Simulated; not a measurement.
**Al4Cu15: a changed input and its effect**

System: Al4Cu15 (P4/mmm, 19 atoms in the cell).
Method of run 1: DFT PBE, scalar-relativistic, plane waves, PAW, no spin polarisation.

The structure derives from a Materials Project entry. Text and figures count atoms from 1; the logs count them from 0 in places.

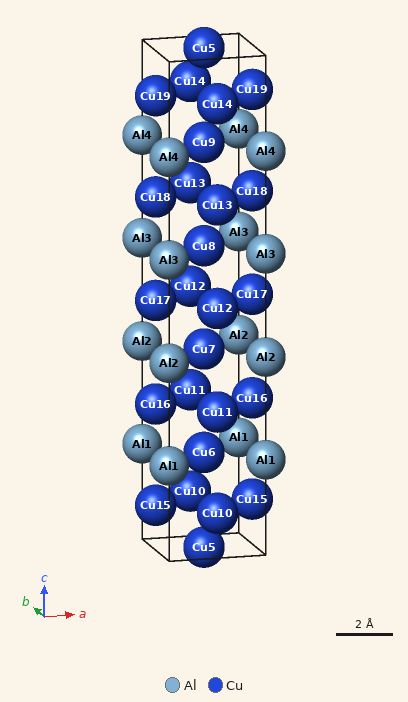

**Figure 1.** The structure (spheres-only view of the cell of the calculation, seen slightly off an axis; atoms are numbered from 1 in the order of the input).

## The input, run 1
```yaml
crystal:
  lattice:
    - [3.60877, 0.0, 0.0]
    - [0.0, 3.60877, 0.0]
    - [0.0, 0.0, 18.456224]
  atoms:
    - { symbol: Al, position: [0.0, 0.0, 0.191048] }
    - { symbol: Al, position: [0.0, 0.0, 0.396653] }
    - { symbol: Al, position: [0.0, 0.0, 0.603347] }
    - { symbol: Al, position: [0.0, 0.0, 0.808952] }
    - { symbol: Cu, position: [0.5, 0.5, 0.0] }
    - { symbol: Cu, position: [0.5, 0.5, 0.189616] }
    - { symbol: Cu, position: [0.5, 0.5, 0.396599] }
    - { symbol: Cu, position: [0.5, 0.5, 0.603401] }
    - { symbol: Cu, position: [0.5, 0.5, 0.810384] }
    - { symbol: Cu, position: [0.5, 0.0, 0.090001] }
    - { symbol: Cu, position: [0.5, 0.0, 0.2927] }
    - { symbol: Cu, position: [0.5, 0.0, 0.5] }
    - { symbol: Cu, position: [0.5, 0.0, 0.7073] }
    - { symbol: Cu, position: [0.5, 0.0, 0.909999] }
    - { symbol: Cu, position: [0.0, 0.5, 0.090001] }
    - { symbol: Cu, position: [0.0, 0.5, 0.2927] }
    - { symbol: Cu, position: [0.0, 0.5, 0.5] }
    - { symbol: Cu, position: [0.0, 0.5, 0.7073] }
    - { symbol: Cu, position: [0.0, 0.5, 0.909999] }
basis:
  ecutwfc: 500
  fft_grid_basis: typed
kpoints:
  mp_grid: { grid: [10, 10, 2] }
hamiltonian:
  xc: pbe
scf:
  occupations: { method: gaussian, width: 0.05 }
output:
  forces: true
  stress: true
  eigenvalues: true
  bader: true
  write_density: true
  volumetric_format: npy
  elf: true
```

Launched with:
```bash
dft run input.yaml --threads 4 --pin off --max-ram 8192MiB --backend cpu --events-out ev --progress --plain --runs-dir out
```

Hardware: 4 threads of Intel Xeon (Granite Rapids), 32 GiB of memory available, shared host.

## Output, shortened to warnings, some set-up lines, iterations and results (run 1)
```
Basis set: ecut = 500 eV, 6139 PW (Γ), exchange–correlation on 54×54×270 points (8 copies of the dense FFT grid, shifted against one another)
Symmetry: 16 space group operations
k-points: 42 of 200
Initial density: superposition of atomic densities (neutral atoms: chi_scale 0, normalization atom), corrected by the library's trained network
[...]
SCF iter   1: F=—  HF=-101529.551600 eV  |F-HF|=—  |Δ(HF+E_count)|=         —  Δρ=5.77e-3  dr2=5.34e-1  ethr=1.77e-3  ⟨swp⟩=5.1  Hψ=26580  notcnv=0  defer=308
SCF iter   2: F=—  HF=-101529.541721 eV  |F-HF|=—  |Δ(HF+E_count)|=   9.88e-3  Δρ=1.88e-3  dr2=2.51e-1  ethr=1.80e-4  ⟨swp⟩=2.0  Hψ=8930  notcnv=0  defer=840
SCF iter   3: F=—  HF=-101529.535624 eV  |F-HF|=—  |Δ(HF+E_count)|=   6.10e-3  Δρ=2.19e-3  dr2=1.24e-1  ethr=8.46e-5  ⟨swp⟩=1.9  Hψ=6732  notcnv=0  defer=840
SCF iter   4: F=—  HF=-101529.531807 eV  |F-HF|=—  |Δ(HF+E_count)|=   3.82e-3  Δρ=6.64e-4  dr2=1.17e-2  ethr=4.16e-5  ⟨swp⟩=1.2  Hψ=6582  notcnv=0  defer=840
SCF iter   5: F=—  HF=-101529.531458 eV  |F-HF|=—  |Δ(HF+E_count)|=   3.50e-4  Δρ=2.02e-4  dr2=7.57e-4  ethr=3.92e-6  ⟨swp⟩=1.2  Hψ=6570  notcnv=0  defer=840
SCF iter   6: F=—  HF=-101529.531465 eV  |F-HF|=—  |Δ(HF+E_count)|=   7.49e-6  Δρ=1.42e-4  dr2=1.11e-4  ethr=2.55e-7  ⟨swp⟩=2.0  Hψ=9590  notcnv=0  defer=840
SCF iter   7: F=—  HF=-101529.531515 eV  |F-HF|=—  |Δ(HF+E_count)|=   5.00e-5  Δρ=1.54e-4  dr2=3.95e-5  ethr=3.73e-8  ⟨swp⟩=2.1  Hψ=12201  notcnv=0  defer=840
SCF iter   8: F=—  HF=-101529.531833 eV  |F-HF|=—  |Δ(HF+E_count)|=   3.18e-4  Δρ=4.26e-5  dr2=5.98e-6  ethr=1.33e-8  ⟨swp⟩=2.0  Hψ=12563  notcnv=0  defer=805
SCF iter   9: F=—  HF=-101529.531834 eV  |F-HF|=—  |Δ(HF+E_count)|=   8.50e-7  Δρ=1.25e-5  dr2=1.12e-6  ethr=2.01e-9  ⟨swp⟩=2.0  Hψ=10002  notcnv=0  defer=805
SCF iter  10: F=—  HF=-101529.531834 eV  |F-HF|=—  |Δ(HF+E_count)|=   2.89e-8  Δρ=9.82e-6  dr2=2.46e-7  ethr=3.76e-10  ⟨swp⟩=2.0  Hψ=9983  notcnv=0  defer=805
SCF iter  11: F=-101529.531834 eV  HF=-101529.531834 eV  |F-HF|=6.38e-8  |Δ(HF+E_count)|=   2.82e-8  Δρ=5.04e-6  dr2=6.09e-8  ethr=3.37e-11  ⟨swp⟩=9.4  Hψ=35361  notcnv=0
SCF 1 converged in 11 iterations: F = -101529.531834 eV  dr2 = 6.09e-8
SCF converged after 11 iterations
Free energy (F): -101529.531834 eV
Harris-Foulkes:  -101529.531834 eV  (|F-HF|=6.38e-8)
Internal energy: -101529.521908 eV  (E = F + TS)
E sigma→0 (E₀):  -101529.526871 eV
Entropy (-TS):   -0.009926 eV (-0.522 meV/atom)
Fermi energy:    14.666492 eV
--- Per-component energies (eV) ---
  E_band       = -5985.879649
  E_kinetic    = 4594.420288
  E_local      = -70716.826493  (includes V_loc(G=0)·N_el)
  E_nonlocal   = 5879.259586
  E_hartree    = 31447.545722
  E_xc         = -1507.072511
  E_vxc        = -1855.806415  (∫ρ·V_xc dr)
  E_paw        = -26806.230976  (= ΣΔE_a)
  E_vpaw       = -6782.040277  (= ΣTr[D̂ρ^β])
  E_aug_tail   = 0.002158  (compensation charges beyond the density's cutoff)
  E_ewald      = -44420.619684
  E_smearing   = -0.009926  (= −TS)
  E_closure    = -0.000000  (closes the sum)
  Σ components = -101529.531834   (vs F -101529.531834, Δ=0.00e0)
--- Forces (eV/Å), atoms counted from 1 ---
  atom   1  Al     0.00000000     0.00000000    -0.08487382
  atom   2  Al     0.00000000     0.00000000     0.02437137
  atom   3  Al     0.00000000     0.00000000    -0.02437137
  atom   4  Al     0.00000000     0.00000000     0.08487382
  atom   5  Cu     0.00000000     0.00000000     0.00000000
  atom   6  Cu     0.00000000     0.00000000     0.11209548
  atom   7  Cu     0.00000000     0.00000000     0.01846960
  atom   8  Cu     0.00000000     0.00000000    -0.01846960
  atom   9  Cu     0.00000000     0.00000000    -0.11209548
  atom  10  Cu     0.00000000     0.00000000    -0.00727185
  atom  11  Cu     0.00000000     0.00000000     0.07300978
  atom  12  Cu     0.00000000     0.00000000     0.00000000
  atom  13  Cu     0.00000000     0.00000000    -0.07300978
  atom  14  Cu     0.00000000     0.00000000     0.00727185
  atom  15  Cu     0.00000000     0.00000000    -0.00727185
  atom  16  Cu    -0.00000000     0.00000000     0.07300978
  atom  17  Cu     0.00000000     0.00000000     0.00000000
  atom  18  Cu    -0.00000000     0.00000000    -0.07300978
  atom  19  Cu     0.00000000     0.00000000     0.00727185
  max |Σ_I F_I| component: 1.53e-27 eV/Å
--- Stress (GPa, compression-positive) ---
        2.286106       0.000000       0.000000
        0.000000       2.286106       0.000000
        0.000000       0.000000      -0.052146
  P = ⅓ Tr σ = 1.5067 GPa (15.067 kbar)
--- Bader charges: 19 sites ---
  site symbol  charge [e]  shift [e]
     0     Al      1.4714     0.0020
     1     Al      1.4027     0.0016
     2     Al      1.4027     0.0016
     3     Al      1.4714     0.0020
     4     Cu     -0.0880     0.0002
     5     Cu     -0.5420     0.0003
     6     Cu     -0.5822     0.0001
     7     Cu     -0.5822     0.0001
[...]
```

Run 2 used a changed input.

## The two runs side by side

| quantity | run 1 | run 2 |
| --- | --- | --- |
| outcome | converged | converged |
| free energy per atom (eV) | −5343.6596 | −5343.6561 |
| energy per atom, smearing taken to zero (eV) | −5343.6593 | −5343.6558 |
| gap on the mesh (eV) | 0.00 | 0.00 |
| pressure (GPa) | 1.51 | 1.66 |
| largest force (eV/Å) | 0.112 | 0.896 |
| SCF iterations | 11 | 11 |
| irreducible k-points | 42 | 104 |
| plane waves at Γ | 6139 | 6139 |
| wall time (shared host) | 45 s | 1.8 min |

What was changed in the input?

The change (lines with − go, lines with + come):
```diff
-    - { symbol: Cu, position: [0.5, 0.5, 0.396599] }
+    - { symbol: Cu, position: [0.4674703417, 0.5021169643, 0.3915566303] }
-  elf: true
```

With the same functional and potentials, run 2 lies 3.5 meV per atom higher. The pressure goes from 1.51 to 1.66 GPa. The largest force goes from 0.112 to 0.896 eV/Å. The number of SCF iterations is the same. The irreducible k-points go from 42 to 104. On the same kind of shared host run 2 took about 2.4 times as long.

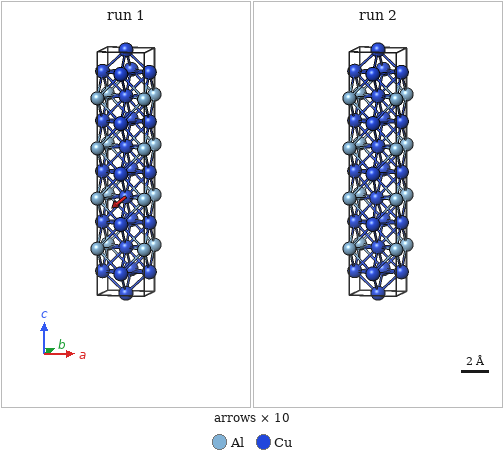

**Figure 2.** The two input geometries at one scale (ball-and-stick view of the cell of the calculation, seen slightly off an axis). The red arrows on the first give the shifts of the atoms relative to the cell, magnified 10 times. The atom that moves furthest is a Cu atom (0.15 Å). Al stays in place. The cell doesn't change. Among the contacts that change: Cu–Cu 2.626 → 2.775 Å, Cu–Cu 2.633 → 2.485 Å, Al–Cu 2.552 → 2.643 Å, Al–Cu 2.552 → 2.466 Å.

## Output, shortened to warnings, some set-up lines, iterations and results (run 2)
```
Basis set: ecut = 500 eV, 6139 PW (Γ), exchange–correlation on 54×54×270 points (8 copies of the dense FFT grid, shifted against one another)
Symmetry: 1 space group operations
k-points: 104 of 200 (time reversal used)
Initial density: superposition of atomic densities (neutral atoms: chi_scale 0, normalization atom), corrected by the library's trained network
[...]
SCF iter   1: F=—  HF=-101529.485482 eV  |F-HF|=—  |Δ(HF+E_count)|=         —  Δρ=5.79e-3  dr2=5.69e-1  ethr=1.77e-3  ⟨swp⟩=5.1  Hψ=65736  notcnv=0  defer=838
SCF iter   2: F=—  HF=-101529.475379 eV  |F-HF|=—  |Δ(HF+E_count)|=   1.01e-2  Δρ=1.90e-3  dr2=2.70e-1  ethr=1.92e-4  ⟨swp⟩=2.0  Hψ=22120  notcnv=0  defer=2110
SCF iter   3: F=—  HF=-101529.468987 eV  |F-HF|=—  |Δ(HF+E_count)|=   6.39e-3  Δρ=2.25e-3  dr2=1.31e-1  ethr=9.08e-5  ⟨swp⟩=2.0  Hψ=16782  notcnv=0  defer=2110
SCF iter   4: F=—  HF=-101529.465006 eV  |F-HF|=—  |Δ(HF+E_count)|=   3.98e-3  Δρ=6.75e-4  dr2=1.15e-2  ethr=4.41e-5  ⟨swp⟩=1.2  Hψ=16294  notcnv=0  defer=2110
SCF iter   5: F=—  HF=-101529.464666 eV  |F-HF|=—  |Δ(HF+E_count)|=   3.40e-4  Δρ=1.99e-4  dr2=8.63e-4  ethr=3.86e-6  ⟨swp⟩=1.2  Hψ=16251  notcnv=0  defer=2110
SCF iter   6: F=—  HF=-101529.464686 eV  |F-HF|=—  |Δ(HF+E_count)|=   2.03e-5  Δρ=1.46e-4  dr2=1.08e-4  ethr=2.90e-7  ⟨swp⟩=2.0  Hψ=22737  notcnv=0  defer=2110
SCF iter   7: F=—  HF=-101529.464677 eV  |F-HF|=—  |Δ(HF+E_count)|=   9.72e-6  Δρ=1.53e-4  dr2=4.07e-5  ethr=3.64e-8  ⟨swp⟩=2.0  Hψ=30214  notcnv=0  defer=2110
SCF iter   8: F=—  HF=-101529.465012 eV  |F-HF|=—  |Δ(HF+E_count)|=   3.36e-4  Δρ=4.29e-5  dr2=6.74e-6  ethr=1.37e-8  ⟨swp⟩=2.0  Hψ=31298  notcnv=0  defer=2030
SCF iter   9: F=—  HF=-101529.465013 eV  |F-HF|=—  |Δ(HF+E_count)|=   8.49e-7  Δρ=1.21e-5  dr2=1.11e-6  ethr=2.27e-9  ⟨swp⟩=2.0  Hψ=24732  notcnv=0  defer=2030
SCF iter  10: F=—  HF=-101529.465013 eV  |F-HF|=—  |Δ(HF+E_count)|=   2.91e-8  Δρ=1.03e-5  dr2=2.98e-7  ethr=3.75e-10  ⟨swp⟩=2.0  Hψ=24800  notcnv=0  defer=2030
SCF iter  11: F=-101529.465013 eV  HF=-101529.465013 eV  |F-HF|=6.23e-8  |Δ(HF+E_count)|=   3.09e-8  Δρ=5.08e-6  dr2=6.07e-8  ethr=3.37e-11  ⟨swp⟩=9.3  Hψ=86994  notcnv=0
SCF 1 converged in 11 iterations: F = -101529.465013 eV  dr2 = 6.07e-8
SCF converged after 11 iterations
Free energy (F): -101529.465013 eV
Harris-Foulkes:  -101529.465013 eV  (|F-HF|=6.23e-8)
Internal energy: -101529.454625 eV  (E = F + TS)
E sigma→0 (E₀):  -101529.459819 eV
Entropy (-TS):   -0.010388 eV (-0.547 meV/atom)
Fermi energy:    14.669515 eV
--- Per-component energies (eV) ---
  E_band       = -5986.624196
  E_kinetic    = 4594.622884
  E_local      = -70784.258667  (includes V_loc(G=0)·N_el)
  E_nonlocal   = 5879.180254
  E_hartree    = 31480.763203
  E_xc         = -1507.161645
  E_vxc        = -1855.925175  (∫ρ·V_xc dr)
  E_paw        = -26806.107602  (= ΣΔE_a)
  E_vpaw       = -6781.797203  (= ΣTr[D̂ρ^β])
  E_aug_tail   = 0.002171  (compensation charges beyond the density's cutoff)
  E_ewald      = -44386.495224
  E_smearing   = -0.010388  (= −TS)
  E_closure    = -0.000000  (closes the sum)
  Σ components = -101529.465013   (vs F -101529.465013, Δ=0.00e0)
--- Forces (eV/Å), atoms counted from 1 ---
  atom   1  Al    -0.01303616     0.00085125    -0.10836180
  atom   2  Al    -0.43056127     0.03018174     0.06276151
  atom   3  Al    -0.01102533     0.00071718    -0.04564759
  atom   4  Al    -0.00040020     0.00002686     0.09146566
  atom   5  Cu     0.00066413    -0.00004431     0.00217034
  atom   6  Cu     0.00762599    -0.00050094     0.12429956
  atom   7  Cu     0.72306827    -0.04827116     0.52657360
  atom   8  Cu     0.00721305    -0.00047044    -0.00351352
  atom   9  Cu     0.00011974    -0.00000811    -0.11733235
  atom  10  Cu    -0.00192610    -0.00015213    -0.00653279
  atom  11  Cu     0.01380202     0.01319570    -0.06791915
  atom  12  Cu     0.00439851     0.00608011    -0.10957207
  atom  13  Cu     0.00003584    -0.00019015    -0.07423322
  atom  14  Cu    -0.00028109     0.00000665     0.00616220
  atom  15  Cu     0.00231818     0.00012928    -0.00650644
  atom  16  Cu    -0.20856237    -0.00114914    -0.12287927
  atom  17  Cu    -0.09628367    -0.00041606    -0.08275786
  atom  18  Cu     0.00293385    -0.00000169    -0.07428158
  atom  19  Cu    -0.00008979     0.00001655     0.00612391
  max |Σ_I F_I| component: 1.91e-5 eV/Å
--- Stress (GPa, compression-positive) ---
        2.459989      -0.011537       0.073819
       -0.011537       2.464743      -0.004306
        0.073819      -0.004306       0.046149
  P = ⅓ Tr σ = 1.6570 GPa (16.570 kbar)
--- Bader charges: 19 sites ---
  site symbol  charge [e]  shift [e]
     0     Al      1.4677     0.0020
     1     Al      1.4216     0.0013
     2     Al      1.4060     0.0016
     3     Al      1.4708     0.0020
     4     Cu     -0.0880     0.0002
     5     Cu     -0.5427     0.0003
     6     Cu     -0.6048     0.0000
     7     Cu     -0.5826     0.0001
[...]
```
